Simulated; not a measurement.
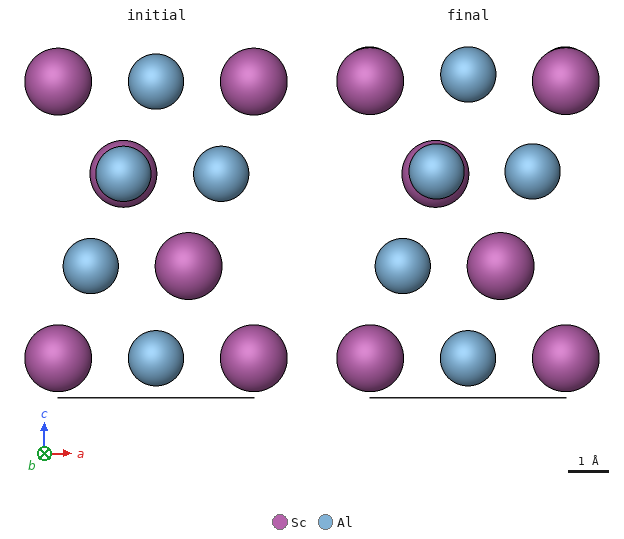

The structure of a slab of composition ScAl3 (cut from the Pm-3m phase) before (left) and after (right) a constrained relaxation, at one scale.

A spheres-only model of the cell of the calculation, outlined in the plane, without the vacuum (origin shifted), seen along the b axis.

Case: clean slab, lower half held. The slab is the (1 1 1) face of ScAl3. 8 atoms are held fixed.

Theory: DFT PBE+D3(BJ), scalar-relativistic, plane waves, PAW. Set-up: plane-wave cutoff 420 eV; k-point mesh 6 × 6 × 1; occupations gaussian; smearing width 0.1 eV; no spin polarisation; dipole correction; atoms relaxed in a fixed cell; force threshold 0.03 eV/Å; at most 70 steps.

### Summarise the run.

After 3 geometry steps the energy has fallen by 0.138 eV per cell of the calculation. The largest force component left free by the constraints goes from 0.73 to 0.0027 eV/Å. The largest moves, 0.18 Å, are those of Al atoms. By element the largest moves are Al 0.18 Å, Sc 0.01 Å. The cell doesn't change. Among the contacts that change: Al–Sc 2.863 → 3.022 Å, Al–Al 2.863 → 2.948 Å, Al–Al 2.863 → 2.809 Å, Al–Al 2.863 → 2.917 Å.

Run time: the PBE+D3(BJ) relaxation behind this (16 atoms in its input) took 85 s on 2 threads of Intel Xeon at 2.5 GHz (Skylake/Cascade Lake), with a peak memory of 0.95 GiB. Launch command: `dft run input.yaml --threads 2 --pin off --max-ram 5120MiB --backend cpu --events-out ev --progress --plain --runs-dir out`. The host was shared with other jobs. The program was a development build.
